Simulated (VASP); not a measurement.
**Energy of Bi2Se3 along an even scaling of the cell**

System: Bi2Se3 (5 atoms in the cell).
Method: Kohn-Sham DFT of a periodic cell, PBEsol, VASP PAW PBE potentials, recommended, no spin polarisation (VASP 6.6.1).

The 7 runs differ only in the geometry, by an even scaling of the cell at fixed fractional positions. The structure derives from an entry of the Crystallography Open Database.

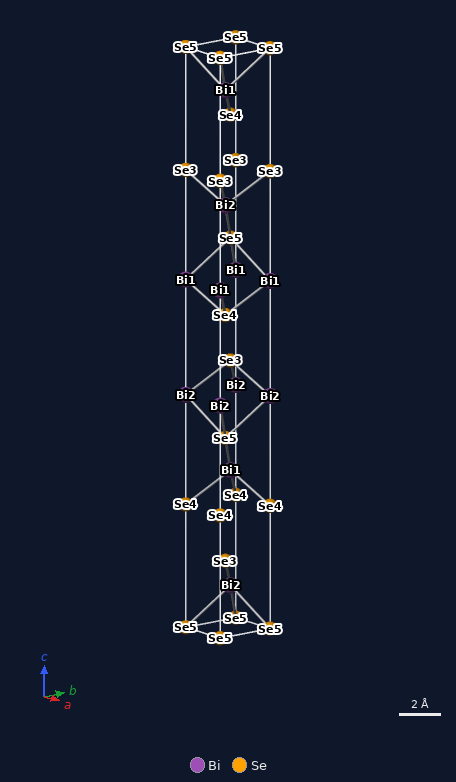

Figure 1. The structure of run 4 (ball-and-stick view of the cell 3 times as large as that of the calculation, set on its symmetry axes, seen slightly off an axis; atoms are numbered from 1 in the order of the input). An atom can appear more than once, as a periodic image.

### INCAR of run 4
```
  PREC = Accurate
  ENCUT = 520
  EDIFF = 1E-7
  ISMEAR = -1
  SIGMA = 0.05
  LREAL = False
  LASPH = True
  NELM = 100
  ALGO = Normal
  ISIF = 2
  LWAVE = False
  LCHARG = True
  GGA = PS
  LVHAR = True
  NBANDS = 32
  KPAR = 2
```

### KPOINTS of run 4
```
Automatic mesh
0
Gamma
  8 8 8
```

### POSCAR of run 4
```
Bi2Se3
1.0
    2.0715000000      1.1959810826      9.5453333333
   -2.0715000000      1.1959810826      9.5453333333
    0.0000000000     -2.3919621653      9.5453333333
Bi Se
2 3
Direct
    0.5992000000      0.5992000000      0.5992000000
    0.4008000000      0.4008000000      0.4008000000
    0.7883000000      0.7883000000      0.7883000000
    0.2117000000      0.2117000000      0.2117000000
    0.0000000000      0.0000000000      0.0000000000
```

Command:
```bash
cat potpaw_PBE.64/Bi_d/POTCAR potpaw_PBE.64/Se/POTCAR > POTCAR
mpirun -np 2 vasp_std > vasp.out
```

Run 6 has the same physical settings and fractional positions; its lattice vectors (Å) are:
```
   2.098760    1.211719    9.670944
  -2.098760    1.211719    9.670944
   0.000000   -2.423439    9.670944
```

### Results, with one run withheld

```csv
run,volume per atom (Å³),"free energy per atom, from the lowest run given (meV)",pressure (GPa),gap on the mesh (eV)
1,26.675,19.99,4.20,0.08
2,27.243,7.96,2.54,0.10
3,27.810,1.49,1.06,0.12
4,28.378,0.00,−0.27,0.14
5,28.946,2.97,−1.46,0.15
6,29.513,?,?,?
7,30.081,20.46,−3.48,0.18
```

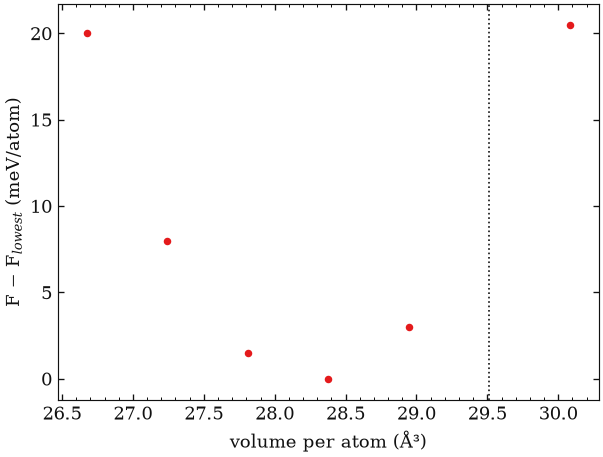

Figure 2. Free energy per atom of the runs given; the dotted line marks run 6.

Fit the runs given and predict run 6.

A cubic polynomial in V^(−2/3) (the Birch–Murnaghan form), fitted to the 6 runs given, misses them by under 0.01 meV per atom. With x = V^(−2/3) − 0.10806 Å⁻², it reads F = 0.032934 + 686.42 x + 1.0945e+06 x² + 2.4784e+06 x³ (meV per atom). At run 6 it gives 9.92 meV per atom, and the run itself gives 9.92. The slope of the fit gives a pressure −dF/dV of −2.49 GPa there, and the run prints −2.53 GPa. The fit has its minimum at 28.275 Å³ per atom, where V d²F/dV² gives 63.9 GPa. Cell shape and fractional positions are held, so this is the stiffness under even scaling; the relaxed bulk modulus wasn't computed and can be far lower in a crystal of layers, chains or molecules like this one. The gap on the mesh goes, without turning, from 0.08 eV in run 1 to 0.18 eV in run 7; run 6 has 0.17 eV. These are gaps of this functional on this mesh, which can miss the band edges; they aren't the measured gap.

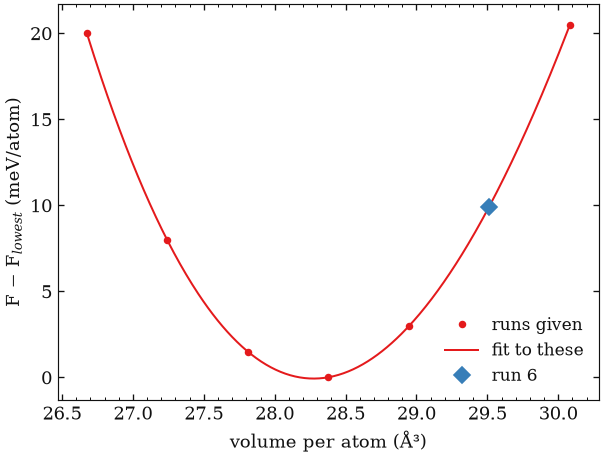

Figure 3. The fit and the withheld run.

### OSZICAR and lines of OUTCAR (run 6)
```
N       E                     dE             d eps       ncg     rms          rms(c)
DAV:   1     0.464767065086E+03    0.46477E+03   -0.22728E+04  4168   0.154E+03
DAV:   2     0.319268182104E+02   -0.43284E+03   -0.41481E+03  4248   0.406E+02
DAV:   3    -0.205031226054E+02   -0.52430E+02   -0.49688E+02  5520   0.149E+02
DAV:   4    -0.227076246781E+02   -0.22045E+01   -0.21935E+01  4600   0.321E+01
DAV:   5    -0.227859537320E+02   -0.78329E-01   -0.78320E-01  5928   0.629E+00    0.490E+00
DAV:   6    -0.219996001725E+02    0.78635E+00   -0.10339E+00  5736   0.736E+00    0.298E+00
DAV:   7    -0.219980215807E+02    0.15786E-02   -0.31343E-01  4656   0.238E+00    0.158E+00
DAV:   8    -0.219987027308E+02   -0.68115E-03   -0.39913E-02  5296   0.102E+00    0.506E-01
DAV:   9    -0.219984882383E+02    0.21449E-03   -0.21877E-03  5504   0.395E-01    0.114E-01
DAV:  10    -0.219985618249E+02   -0.73587E-04   -0.75004E-04  4752   0.147E-01    0.526E-02
DAV:  11    -0.219985830211E+02   -0.21196E-04   -0.85591E-05  4864   0.554E-02    0.294E-02
DAV:  12    -0.219985967831E+02   -0.13762E-04   -0.34373E-05  4488   0.287E-02    0.684E-03
DAV:  13    -0.219985969165E+02   -0.13335E-06   -0.23126E-06  5664   0.116E-02    0.416E-03
DAV:  14    -0.219985968104E+02    0.10608E-06   -0.57534E-07  4280   0.374E-03    0.114E-03
DAV:  15    -0.219985967750E+02    0.35392E-07   -0.75067E-08  2840   0.177E-03
   1 F= -.21998597E+02 E0= -.21998454E+02  d E =-.285335E-03
[... from OUTCAR:]
  free energy    TOTEN  =       -21.99859678 eV
  energy without entropy =      -21.99831144  energy(sigma->0) =      -21.99845411
 E-fermi :   4.4361     XC(G=0):  -9.5048     alpha+bet : -9.6600
  free  energy   TOTEN  =       -21.9985967750 eV
  energy  without entropy=      -21.9983114398  energy(sigma->0) =      -21.99845411
```

Notes: Spin–orbit coupling is left out, which matters for Bi.

Wall time of the runs with 5 atoms in the input: PBEsol equation of state (6 runs), 7.6 to 13 min each; PBEsol single point, 11 min. They ran on 2 MPI ranks of Intel Xeon 6975P-C (Granite Rapids). Each time covers all that its run computed. The hosts were shared, so the times are rough.
